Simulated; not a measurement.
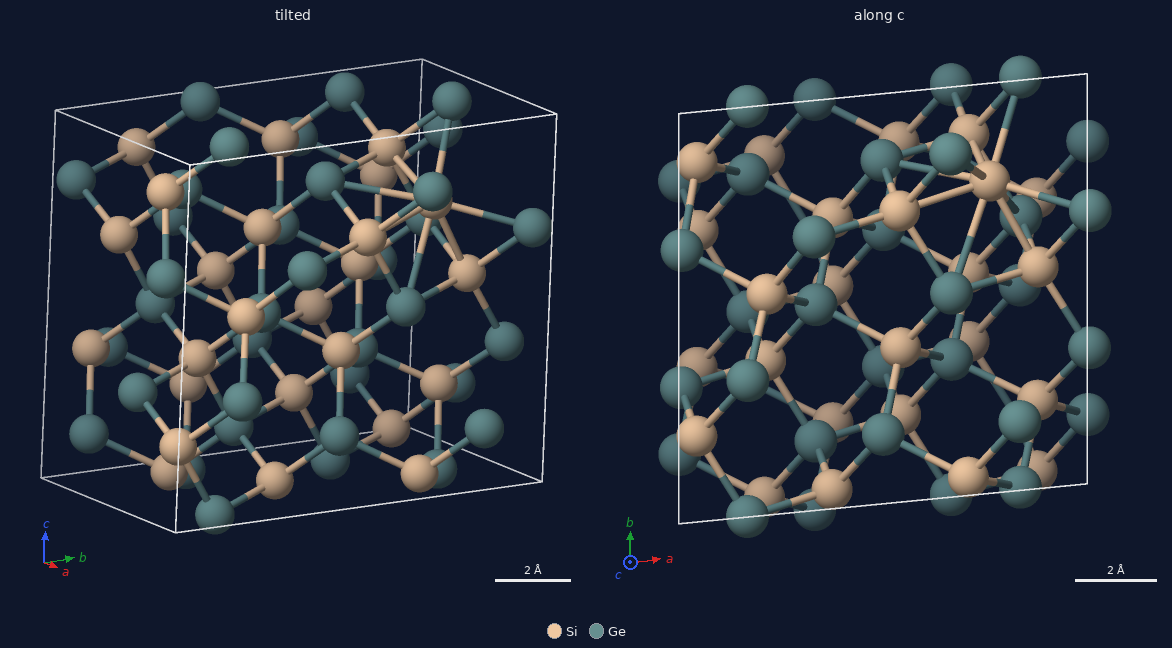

An orthographic ball-and-stick view of the structure, slightly off an axis and along the c axis. The lines enclose the simulation cell; boundary atoms appear with their images. Cell: a = 10.226 Å, b = 10.226 Å, c = 10.226 Å, α = 83.80°, β = 83.80°, γ = 83.80°.

- It has the composition Si$_{25}$Ge$_{24}$.
- Space group R3 (No. 146), lattice rhombohedral (trigonal R).
- The cell comprises 1 formula unit: 25 Si, 24 Ge.
- Numbers of contacts at bonding distance: Si 4 to 9 (mean 4.3) and Ge 4 to 5 (mean 4.2).

The cell started as a structure listed in the Materials Project, repeated into a supercell with a point defect put in. The atoms were relaxed in a fixed cell with DFT PBE, scalar-relativistic, plane waves, PAW.
